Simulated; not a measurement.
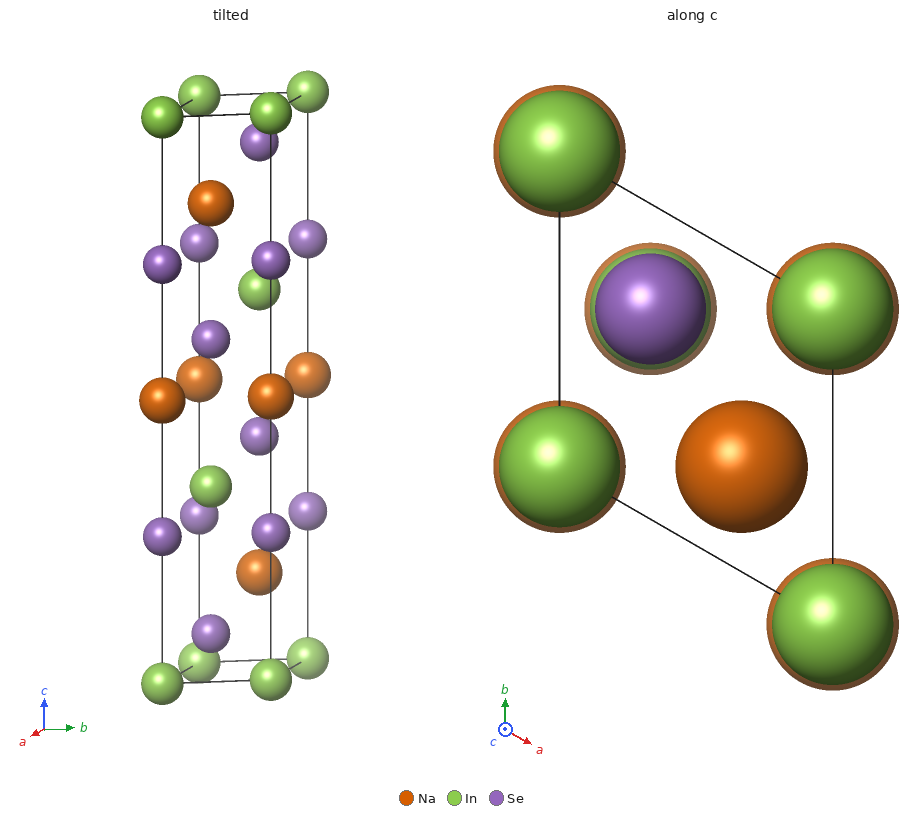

A spheres-only rendering, viewed slightly off an axis and along the c axis. The frame is the conventional unit cell; atoms at its boundary are shown with their periodic copies. Cell: a = 4.04 Å, b = 4.04 Å, c = 21.18 Å, α = 90.00°, β = 90.00°, γ = 120.00°.

It derives from a structure as deposited in the Crystallography Open Database. Earlier steps of the study may have refined or changed the cell and positions. An electronic-structure calculation with the program was run on it.

**Give a description of the structure.**

This is NaInSe2. It is rhombohedral (trigonal R), space group R-3m (No. 166). It belongs to the family called α-NaFeO₂ type. In the cell are 3 Na, 3 In, 6 Se, which makes 3 formula units. About every Na there are six Se in a distorted octahedral arrangement at about 3.1 Å. Each In atom has six Se in an octahedral arrangement at about 2.8 Å around it. The neighbours of Se are three Na and three In in a distorted octahedral arrangement (about 3.1 Å to Na, 2.8 Å to In).

The calculation used DFT PBE, scalar-relativistic, plane waves, PAW, with wavefunction cutoff 420 eV, k-points about 0.20 Å⁻¹ apart, Gaussian smearing of 0.02 eV, no spin polarisation.

**Metal or not?**

A semiconductor at this level, with a gap of 0.98 eV, indirect.

**How are the electrons shared out in a Bader analysis?**

Na +0.84 e; In +1.14 e; Se -0.99 e.

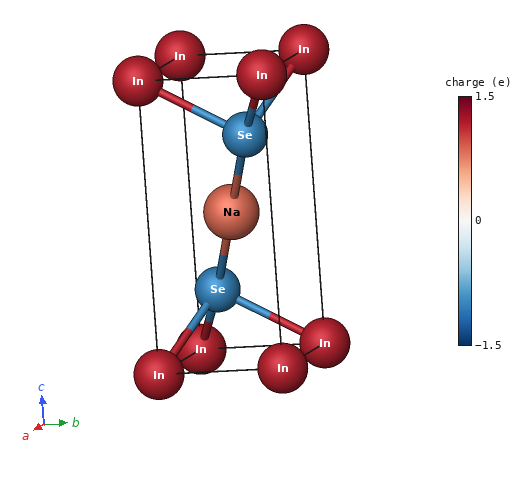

The atoms coloured by those charges. The run's cell of 4 atoms is drawn in a reduced setting, so axes and origin can differ from the first picture.

**Does this geometry sit at a stationary point of the energy?**

Yes. All forces vanish to within 0.01 eV/Å. The pressure is 0.0 GPa, close to zero.

Cost: the PBE single point behind this (4 atoms in its input) took 74 s (wall time) on one thread (processor not recorded). The program was a development build.
